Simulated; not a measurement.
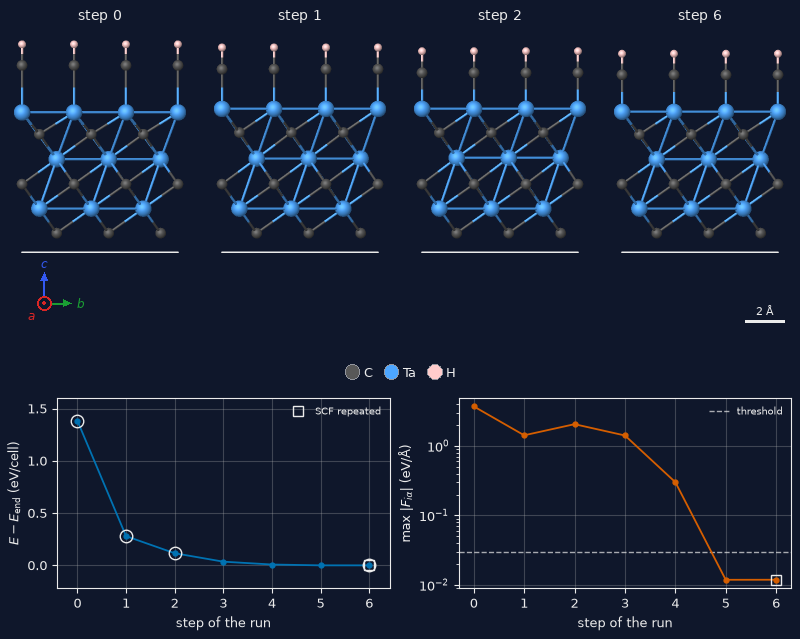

Frames of a constrained relaxation of a slab of composition Ta3HC4 (cut from the Fm-3m phase), marked on the history of the run. A ball-and-stick model of the 2 × 3 repeat of the cell, outlined in the plane, without the vacuum, seen along the a axis.

Case: CH put at a top Ta site. The slab is the (1 1 1) face of TaC with CH on it. 3 atoms are held fixed.

The calculation used DFT PBEsol, scalar-relativistic, plane waves, PAW.

The input:
```yaml
crystal:
  lattice:
    - [3.1393032032, 0.0, 0.0]
    - [-1.5696516016, 2.7187163241, 0.0]
    - [0.0, 0.0, 26.5080758298]
  atoms:
    - { symbol: C, position: [0.3333333333, 0.6666666667, 0.3206569973] }
    - { symbol: Ta, position: [0.6666666667, 0.3333333333, 0.3690050997] }
    - { symbol: C, position: [0.0, 0.0, 0.4173532022] }
    - { symbol: Ta, position: [0.3333333333, 0.6666666667, 0.4664262615] }
    - { symbol: C, position: [0.6666666667, 0.3333333333, 0.5158297939] }
    - { symbol: Ta, position: [0.0, 0.0, 0.558787492] }
    - { symbol: C, position: [0.0, 0.0, 0.6515893994] }
    - { symbol: H, position: [0.0, 0.0, 0.6930861873] }
basis:
  ecutwfc: 420
kpoints:
  mp_grid: { grid: [9, 9, 1] }
hamiltonian:
  xc: pbesol
scf:
  occupations: { method: gaussian, width: 0.1 }
output:
  forces: true
  eigenvalues: true
  write_density: true
  write_potential: true
  elf: true
  volumetric_format: npy
relax:
  adjacent_minimum: "off"
  f_tol: 0.03
  max_steps: 70
  constraints: [{ sites: [0, 1, 2] }]
efield:
  axis: 3
  dipole_correction: true
  ramp_width: 0.04
```

Launched with:
```bash
dft run input.yaml --threads 2 --pin off --max-ram 5120MiB --backend cpu --events-out ev --progress --plain --runs-dir out
```

### What happens along the run?

The largest moves, 0.49 Å, are those of C7 and H8. C7 goes along the normal (−c). By element the largest moves are C 0.49 Å, H 0.49 Å, Ta 0.03 Å. The cell doesn't change. Some distances before and after: Ta6–C7 2.460 → 1.940 Å, Ta4–Ta6 3.046 → 3.075 Å, C5–Ta6 2.141 → 2.164 Å, Ta2–Ta4 3.155 → 3.150 Å. The energy falls by 1.383 eV per cell of the calculation in 5 accepted moves (6 points after the start). Largest force component left free by the constraints: 3.7 eV/Å at the start, 0.012 eV/Å at the end. 1 step only repeated the SCF at the same geometry. From step 0 to 1: C7 moves most (0.19 Å), energy −1.103 eV per cell of the calculation. From step 1 to 2: C and H atoms move most (0.19 Å), energy −0.164 eV per cell of the calculation. From step 2 to 6: Ta6 moves most (0.16 Å), energy −0.116 eV per cell of the calculation.

Limits of the set-up: the periodic images lie only 3.1 Å apart, so the values are limited by the cell's size.

The PBEsol relaxation behind this (8 atoms in its input) took 48 s of wall time on 2 threads of Arm Neoverse V1, with a peak memory of 0.47 GiB. The host was shared, so the time is rough. The program was a development build.
